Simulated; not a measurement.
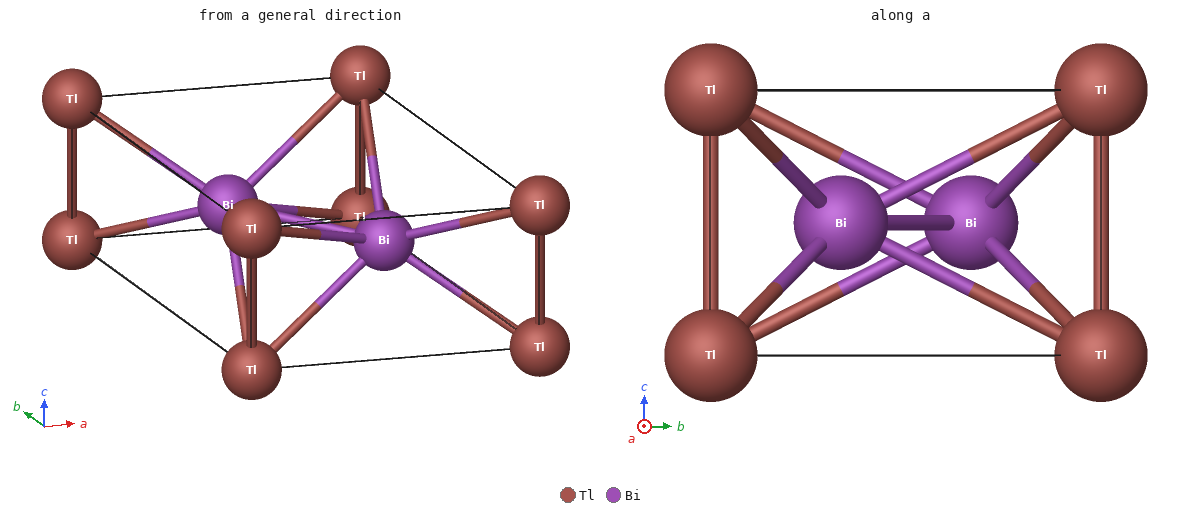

Structure drawing (ball-and-stick), viewed from a general direction and along the a axis. The frame is the conventional unit cell; atoms at its boundary are shown with their periodic copies.

> Work out the formula from the picture.

TlBi$_{2}$. The cell holds 1 Tl, 2 Bi, counting shared atoms by their share.

> To which lattice type does it belong?

Primitive hexagonal.

> Determine the space group.

P6/mmm (No. 191), with Tl on 1a and Bi on 2d.

> Which known structure type is this?

AlB₂ type.

The initial geometry was a structure listed in the Materials Project. Earlier steps of the study may have refined or changed the cell and positions. It was run through an electronic-structure code as a DFT input.

The PBE single point with spin-orbit coupling behind this (3 atoms in its input) took 2.5 min of wall time on one thread (processor not recorded). The program was a development build.
